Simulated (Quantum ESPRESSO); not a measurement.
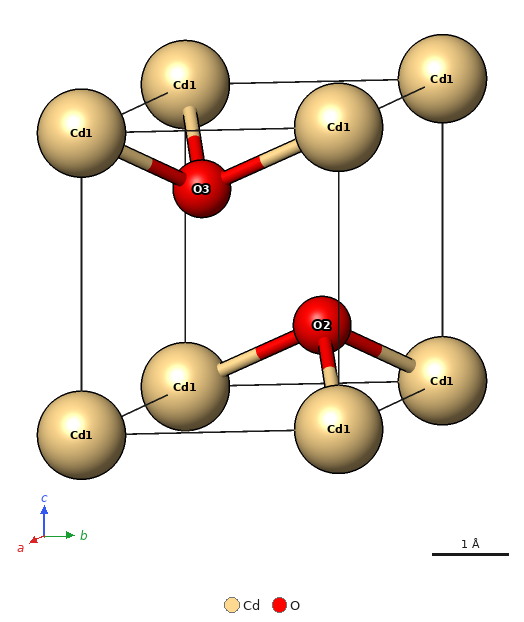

The structure (ball-and-stick view of the cell of the calculation, seen slightly off an axis; atoms are numbered from 1 in the order of the input).

**Single-point calculation, with input and output: CdO₂ (part 1 of 2)**

System: CdO₂ (3 atoms in the cell).
Method: Kohn-Sham DFT of a periodic cell, PBE, SSSP 1.3 efficiency PBE, no spin polarisation (Quantum ESPRESSO 7.5).

The structure derives from a Materials Project entry. The volume is scaled by 0.96.

**Log**
```
This program is part of the open-source Quantum ESPRESSO suite
     for quantum simulation of materials; please cite
         "P. Giannozzi et al., J. Phys.:Condens. Matter 21 395502 (2009);
         "P. Giannozzi et al., J. Phys.:Condens. Matter 29 465901 (2017);
         "P. Giannozzi et al., J. Chem. Phys. 152 154105 (2020);
          URL
     in publications or presentations arising from this work. More details at

     file Cd.pbe-dn-rrkjus_psl.0.3.1.UPF: wavefunction(s)  4D renormalized
     file O.pbe-n-kjpaw_psl.0.1.UPF: wavefunction(s)  2P renormalized
     Message from routine setup:
     using ibrav=0 with symmetry is DISCOURAGED, use correct ibrav instead

     G-vector sticks info
     --------------------
     sticks:   dense  smooth     PW     G-vecs:    dense   smooth      PW
     Sum        1393     685    211                50021    17631    2907

     Using Slab Decomposition

     bravais-lattice index     =            0
     lattice parameter (alat)  =       6.4803  a.u.
     unit-cell volume          =     281.2303 (a.u.)^3
     number of atoms/cell      =            3
     number of atomic types    =            2
     number of electrons       =        24.00
     number of Kohn-Sham states=           19
     kinetic-energy cutoff     =      60.0000  Ry
     charge density cutoff     =     480.0000  Ry
     scf convergence threshold =      6.0E-10
     mixing beta               =       0.5000
     number of iterations used =            8  plain     mixing
     Exchange-correlation= SLA  PW   PBX  PBC
                           (   1   4   3   4   0   0   0)

     celldm(1)=   6.480339  celldm(2)=   0.000000  celldm(3)=   0.000000
     celldm(4)=   0.000000  celldm(5)=   0.000000  celldm(6)=   0.000000

     crystal axes: (cart. coord. in units of alat)
               a(1) = (   1.000000   0.000000   0.000000 )
               a(2) = (  -0.500000   0.866025   0.000000 )
               a(3) = (   0.000000   0.000000   1.193269 )

     reciprocal axes: (cart. coord. in units 2 pi/alat)
               b(1) = (  1.000000  0.577350 -0.000000 )
               b(2) = (  0.000000  1.154701  0.000000 )
               b(3) = (  0.000000 -0.000000  0.838034 )

     PseudoPot. # 1 for Cd read from file:
     Cd.pbe-dn-rrkjus_psl.0.3.1.UPF
     Pseudo is Ultrasoft + core correction, Zval = 12.0
     Generated using "atomic" code by A. Dal Corso  v.5.0.99 svn rev. 10869
     Using radial grid of 1239 points,  6 beta functions with:
                l(1) =   0
                l(2) =   0
                l(3) =   1
                l(4) =   1
                l(5) =   2
                l(6) =   2
     Q(r) pseudized with 0 coefficients

     PseudoPot. # 2 for O  read from file:
     O.pbe-n-kjpaw_psl.0.1.UPF
     Pseudo is Projector augmented-wave + core cor, Zval =  6.0
     Generated using "atomic" code by A. Dal Corso  v.5.0.99 svn rev. 10869
     Shape of augmentation charge: BESSEL
     Using radial grid of 1095 points,  4 beta functions with:
                l(1) =   0
                l(2) =   0
                l(3) =   1
                l(4) =   1
     Q(r) pseudized with 0 coefficients

     atomic species   valence    mass     pseudopotential
     Cd               12.00   112.41400     Cd( 1.00)
     O                 6.00    15.99900     O ( 1.00)

     12 Sym. Ops., with inversion, found

   Cartesian axes

     site n.     atom                  positions (alat units)
         1        Cd     tau(   1) = (   0.0000000   0.0000000   0.0000000  )
         2        O      tau(   2) = (  -0.0000000   0.5773503   0.2914189  )
         3        O      tau(   3) = (   0.5000000   0.2886751   0.9018498  )

     number of k points=    69  Fermi-Dirac smearing, width (Ry)=  0.0037
                       cart. coord. in units 2pi/alat
        k(    1) = (   0.0000000   0.0000000   0.0000000), wk =   0.0035273
        k(    2) = (   0.0000000   0.0000000   0.1197192), wk =   0.0070547
        k(    3) = (   0.0000000   0.0000000   0.2394383), wk =   0.0070547
        k(    4) = (   0.0000000   0.0000000   0.3591575), wk =   0.0070547
        k(    5) = (   0.0000000   0.1283001   0.0000000), wk =   0.0211640
        k(    6) = (   0.0000000   0.1283001   0.1197192), wk =   0.0211640
        k(    7) = (   0.0000000   0.1283001   0.2394383), wk =   0.0211640
        k(    8) = (   0.0000000   0.1283001   0.3591575), wk =   0.0211640
        k(    9) = (   0.0000000   0.2566001   0.0000000), wk =   0.0211640
        k(   10) = (   0.0000000   0.2566001   0.1197192), wk =   0.0211640
        k(   11) = (   0.0000000   0.2566001   0.2394383), wk =   0.0211640
        k(   12) = (   0.0000000   0.2566001   0.3591575), wk =   0.0211640
        k(   13) = (   0.0000000   0.3849002   0.0000000), wk =   0.0211640
        k(   14) = (   0.0000000   0.3849002   0.1197192), wk =   0.0211640
        k(   15) = (   0.0000000   0.3849002   0.2394383), wk =   0.0211640
        k(   16) = (   0.0000000   0.3849002   0.3591575), wk =   0.0211640
        k(   17) = (   0.0000000   0.5132002   0.0000000), wk =   0.0211640
        k(   18) = (   0.0000000   0.5132002   0.1197192), wk =   0.0211640
        k(   19) = (   0.0000000   0.5132002   0.2394383), wk =   0.0211640
        k(   20) = (   0.0000000   0.5132002   0.3591575), wk =   0.0211640
        k(   21) = (   0.1111111   0.1924501   0.0000000), wk =   0.0211640
        k(   22) = (   0.1111111   0.1924501   0.1197192), wk =   0.0423280
        k(   23) = (   0.1111111   0.1924501   0.2394383), wk =   0.0423280
        k(   24) = (   0.1111111   0.1924501   0.3591575), wk =   0.0423280
        k(   25) = (   0.1111111   0.3207501   0.0000000), wk =   0.0423280
        k(   26) = (   0.1111111   0.3207501   0.1197192), wk =   0.0423280
        k(   27) = (   0.1111111   0.3207501   0.2394383), wk =   0.0423280
        k(   28) = (   0.1111111   0.3207501   0.3591575), wk =   0.0423280
        k(   29) = (   0.1111111   0.4490502   0.0000000), wk =   0.0423280
        k(   30) = (   0.1111111   0.4490502   0.1197192), wk =   0.0423280
        k(   31) = (   0.1111111   0.4490502   0.2394383), wk =   0.0423280
        k(   32) = (   0.1111111   0.4490502   0.3591575), wk =   0.0423280
        k(   33) = (   0.1111111   0.5773503   0.0000000), wk =   0.0211640
        k(   34) = (   0.1111111   0.5773503   0.1197192), wk =   0.0423280
        k(   35) = (   0.1111111   0.5773503   0.2394383), wk =   0.0423280
        k(   36) = (   0.1111111   0.5773503   0.3591575), wk =   0.0423280
        k(   37) = (   0.2222222   0.3849002   0.0000000), wk =   0.0211640
        k(   38) = (   0.2222222   0.3849002   0.1197192), wk =   0.0423280
        k(   39) = (   0.2222222   0.3849002   0.2394383), wk =   0.0423280
        k(   40) = (   0.2222222   0.3849002   0.3591575), wk =   0.0423280
        k(   41) = (   0.2222222   0.5132002   0.0000000), wk =   0.0423280
        k(   42) = (   0.2222222   0.5132002   0.1197192), wk =   0.0423280
        k(   43) = (   0.2222222   0.5132002   0.2394383), wk =   0.0423280
        k(   44) = (   0.2222222   0.5132002   0.3591575), wk =   0.0423280
        k(   45) = (   0.3333333   0.5773503   0.0000000), wk =   0.0070547
        k(   46) = (   0.3333333   0.5773503   0.1197192), wk =   0.0141093
        k(   47) = (   0.3333333   0.5773503   0.2394383), wk =   0.0141093
        k(   48) = (   0.3333333   0.5773503   0.3591575), wk =   0.0141093
        k(   49) = (   0.0000000   0.1283001  -0.1197192), wk =   0.0211640
        k(   50) = (   0.0000000   0.1283001  -0.2394383), wk =   0.0211640
        k(   51) = (   0.0000000   0.1283001  -0.3591575), wk =   0.0211640
        k(   52) = (   0.0000000   0.2566001  -0.1197192), wk =   0.0211640
        k(   53) = (   0.0000000   0.2566001  -0.2394383), wk =   0.0211640
        k(   54) = (   0.0000000   0.2566001  -0.3591575), wk =   0.0211640
        k(   55) = (   0.0000000   0.3849002  -0.1197192), wk =   0.0211640
        k(   56) = (   0.0000000   0.3849002  -0.2394383), wk =   0.0211640
        k(   57) = (   0.0000000   0.3849002  -0.3591575), wk =   0.0211640
        k(   58) = (   0.0000000   0.5132002  -0.1197192), wk =   0.0211640
        k(   59) = (   0.0000000   0.5132002  -0.2394383), wk =   0.0211640
        k(   60) = (   0.0000000   0.5132002  -0.3591575), wk =   0.0211640
        k(   61) = (  -0.1111111   0.3207501  -0.1197192), wk =   0.0423280
        k(   62) = (  -0.1111111   0.3207501  -0.2394383), wk =   0.0423280
        k(   63) = (  -0.1111111   0.3207501  -0.3591575), wk =   0.0423280
        k(   64) = (  -0.1111111   0.4490502  -0.1197192), wk =   0.0423280
        k(   65) = (  -0.1111111   0.4490502  -0.2394383), wk =   0.0423280
        k(   66) = (  -0.1111111   0.4490502  -0.3591575), wk =   0.0423280
        k(   67) = (  -0.2222222   0.5132002  -0.1197192), wk =   0.0423280
        k(   68) = (  -0.2222222   0.5132002  -0.2394383), wk =   0.0423280
        k(   69) = (  -0.2222222   0.5132002  -0.3591575), wk =   0.0423280

     Dense  grid:    50021 G-vectors     FFT dimensions: (  45,  45,  54)

     Smooth grid:    17631 G-vectors     FFT dimensions: (  32,  32,  40)

     Initial potential from superposition of free atoms

     starting charge      23.9951, renormalised to      24.0000
     Starting wfcs are   17 randomized atomic wfcs +    2 random wfcs

     Self-consistent Calculation

     iteration #  1     ecut=    60.00 Ry     beta= 0.50
     Davidson diagonalization with overlap
     ethr =  1.00E-02,  avg # of iterations =  6.2

     Threshold (ethr) on eigenvalues was too large:
     Diagonalizing with lowered threshold

     Davidson diagonalization with overlap
     ethr =  8.87E-04,  avg # of iterations =  1.0

     total energy              =    -205.20181703 Ry
     estimated scf accuracy    <       0.20952406 Ry

     iteration #  2     ecut=    60.00 Ry     beta= 0.50
     Davidson diagonalization with overlap
     ethr =  8.73E-04,  avg # of iterations =  2.1

     total energy              =    -205.25138053 Ry
     estimated scf accuracy    <       0.10582571 Ry

     iteration #  3     ecut=    60.00 Ry     beta= 0.50
     Davidson diagonalization with overlap
     ethr =  4.41E-04,  avg # of iterations =  1.6

     total energy              =    -205.27269776 Ry
     estimated scf accuracy    <       0.00426770 Ry

     iteration #  4     ecut=    60.00 Ry     beta= 0.50
     Davidson diagonalization with overlap
     ethr =  1.78E-05,  avg # of iterations =  3.4

     total energy              =    -205.27361053 Ry
     estimated scf accuracy    <       0.00064755 Ry

     iteration #  5     ecut=    60.00 Ry     beta= 0.50
     Davidson diagonalization with overlap
     ethr =  2.70E-06,  avg # of iterations =  3.7

     total energy              =    -205.27364849 Ry
     estimated scf accuracy    <       0.00001385 Ry

     iteration #  6     ecut=    60.00 Ry     beta= 0.50
     Davidson diagonalization with overlap
     ethr =  5.77E-08,  avg # of iterations =  2.4

     total energy              =    -205.27365341 Ry
     estimated scf accuracy    <       0.00000066 Ry

     iteration #  7     ecut=    60.00 Ry     beta= 0.50
     Davidson diagonalization with overlap
     ethr =  2.74E-09,  avg # of iterations =  3.8

     total energy              =    -205.27365371 Ry
     estimated scf accuracy    <       0.00000007 Ry

     iteration #  8     ecut=    60.00 Ry     beta= 0.50
     Davidson diagonalization with overlap
     ethr =  2.76E-10,  avg # of iterations =  2.2

     total energy              =    -205.27365374 Ry
     estimated scf accuracy    <          6.6E-09 Ry

     iteration #  9     ecut=    60.00 Ry     beta= 0.50
     Davidson diagonalization with overlap
     ethr =  2.74E-11,  avg # of iterations =  2.5

     total energy              =    -205.27365374 Ry
     estimated scf accuracy    <          9.6E-10 Ry

     iteration # 10     ecut=    60.00 Ry     beta= 0.50
     Davidson diagonalization with overlap
     ethr =  3.99E-12,  avg # of iterations =  1.7

     End of self-consistent calculation

          k = 0.0000 0.0000 0.0000 (  2221 PWs)   bands (ev):

   -12.2229 -10.6836  -2.2095  -2.2095  -1.8181  -1.1380  -1.1380   2.9608
     4.1630   4.1630   5.1623   5.1623   5.2025   8.6796  13.8053  19.1294
    19.1294  20.2614  24.0107

          k = 0.0000 0.0000 0.1197 (  2155 PWs)   bands (ev):

   -12.1679 -10.7530  -2.2058  -2.2058  -1.7589  -1.1423  -1.1423   2.9811
     4.1106   4.1106   4.8943   5.2251   5.2251   9.0587  13.6502  19.1481
    19.1481  20.3185  24.1081

          k = 0.0000 0.0000 0.2394 (  2167 PWs)   bands (ev):

   -12.0205 -10.9329  -2.1978  -2.1978  -1.6206  -1.1519  -1.1519   3.0639
     4.0088   4.0088   4.2693   5.3493   5.3493   9.9018  13.1396  19.2063
    19.2063  20.7852  23.6850

          k = 0.0000 0.0000 0.3592 (  2173 PWs)   bands (ev):

   -11.8542 -11.1249  -2.1915  -2.1915  -1.5034  -1.1594  -1.1594   3.2642
     3.6928   3.9382   3.9382   5.4379   5.4379  10.7867  12.4114  19.2737
    19.2737  21.6696  23.0654

          k = 0.0000 0.1283 0.0000 (  2210 PWs)   bands (ev):

   -12.1505 -10.7351  -2.1428  -2.0838  -1.7545  -1.1707  -1.1523   2.8826
     3.7502   3.9986   4.9024   5.2234   5.3086   9.2070  14.1977  18.1933
    19.3264  20.1775  23.1099

          k = 0.0000 0.1283 0.1197 (  2200 PWs)   bands (ev):

   -12.0989 -10.7968  -2.1475  -2.0951  -1.6916  -1.1783  -1.1542   2.8511
     3.7054   4.0943   4.9881   5.1085   5.1246   9.5131  14.0051  18.2186
    19.4075  20.1410  23.2611

          k = 0.0000 0.1283 0.2394 (  2194 PWs)   bands (ev):

   -11.9584 -10.9614  -2.1439  -2.1065  -1.5671  -1.1893  -1.1636   2.8340
     3.7135   4.0706   4.4869   5.1643   5.2310  10.2265  13.4201  18.3760
    19.4752  20.4190  23.1317

          k = 0.0000 0.1283 0.3592 (  2176 PWs)   bands (ev):

   -11.7973 -11.1422  -2.1346  -2.1118  -1.4700  -1.1950  -1.1734   2.8683
     3.6846   3.9569   4.1885   5.2364   5.3014  11.0123  12.6601  18.5759
    19.4729  20.8913  23.0559

          k = 0.0000 0.2566 0.0000 (  2198 PWs)   bands (ev):

   -11.9553 -10.8678  -1.9794  -1.8043  -1.5658  -1.2360  -1.1647   2.4892
     3.2646   3.5888   4.3959   5.2827   5.3600  10.3809  15.1875  16.7061
    19.7877  19.9253  21.2963

          k = 0.0000 0.2566 0.1197 (  2212 PWs)   bands (ev):

   -11.9171 -10.9051  -1.9947  -1.8740  -1.4908  -1.2521  -1.1626   2.3370
     3.5235   3.7421   4.5088   5.0104   5.1961  10.5543  14.8688  16.8216
    19.5797  19.8982  22.0896

          k = 0.0000 0.2566 0.2394 (  2201 PWs)   bands (ev):

   -11.8007 -11.0267  -2.0020  -1.9184  -1.4308  -1.2472  -1.1700   2.2492
     3.8628   3.8653   4.1593   4.9596   5.0799  11.0107  14.0646  17.1331
    19.5884  19.9306  22.6858

          k = 0.0000 0.2566 0.3592 (  2192 PWs)   bands (ev):

   -11.6559 -11.1788  -1.9962  -1.9229  -1.4177  -1.2176  -1.1811   2.2616
     3.6779   3.8305   4.2387   4.9118   5.1337  11.5878  13.2168  17.4526
    19.7687  19.8435  23.2240

          k = 0.0000 0.3849 0.0000 (  2210 PWs)   bands (ev):

   -11.6975 -11.0378  -1.8295  -1.7035  -1.3168  -1.1157  -1.1017   1.9604
     3.0604   3.1073   3.8441   5.1641   5.5004  11.6408  15.3492  16.5923
    19.5695  19.8912  20.1979

          k = 0.0000 0.3849 0.1197 (  2210 PWs)   bands (ev):

   -11.6851 -11.0397  -1.8525  -1.7741  -1.2708  -1.1579  -1.0969   1.8631
     3.2451   3.3633   3.9024   4.9499   5.3531  11.6842  15.3026  16.3008
    18.8619  20.2827  21.4639

          k = 0.0000 0.3849 0.2394 (  2211 PWs)   bands (ev):

   -11.6132 -11.0995  -1.8762  -1.8399  -1.2205  -1.1762  -1.0990   1.8172
     3.2462   3.4329   4.1569   4.8693   5.1653  11.9101  14.5457  16.3507
    18.8996  20.2601  22.4703

          k = 0.0000 0.3849 0.3592 (  2205 PWs)   bands (ev):

   -11.5052 -11.2029  -1.8836  -1.8566  -1.2296  -1.1248  -1.1057   1.8631
     2.8296   3.5168   4.6254   4.7286   5.0909  12.2831  13.6831  16.6817
    18.9790  20.1423  22.9726

          k = 0.0000 0.5132 0.0000 (  2202 PWs)   bands (ev):

   -11.4538 -11.2138  -1.7726  -1.7707  -1.2243  -0.9858  -0.8250   1.7175
     2.7696   2.8353   3.5747   5.0432   5.5874  12.5717  14.5857  17.7764
    18.8132  19.3121  20.3586

          k = 0.0000 0.5132 0.1197 (  2216 PWs)   bands (ev):

   -11.4693 -11.1870  -1.8155  -1.7925  -1.1940  -0.9845  -0.8498   1.6693
     2.7973   2.8709   3.7417   5.0125   5.4826  12.5532  14.6568  16.9206
    18.4191  20.3740  21.1544

          k = 0.0000 0.5132 0.2394 (  2219 PWs)   bands (ev):

   -11.4530 -11.1833  -1.8903  -1.8257  -1.1125  -0.9857  -0.8593   1.6252
     2.4383   3.0699   4.1417   5.0489   5.2824  12.6363  14.3806  16.2492
    18.6148  20.3277  22.3442
```

Run time: the PBE single point behind this (3 atoms in its input) took 37 s on one thread of Arm Neoverse V2. Launch command: `OMP_NUM_THREADS=1 pw.x -in pw.in > pw.out`. The host was shared, so the time is rough.
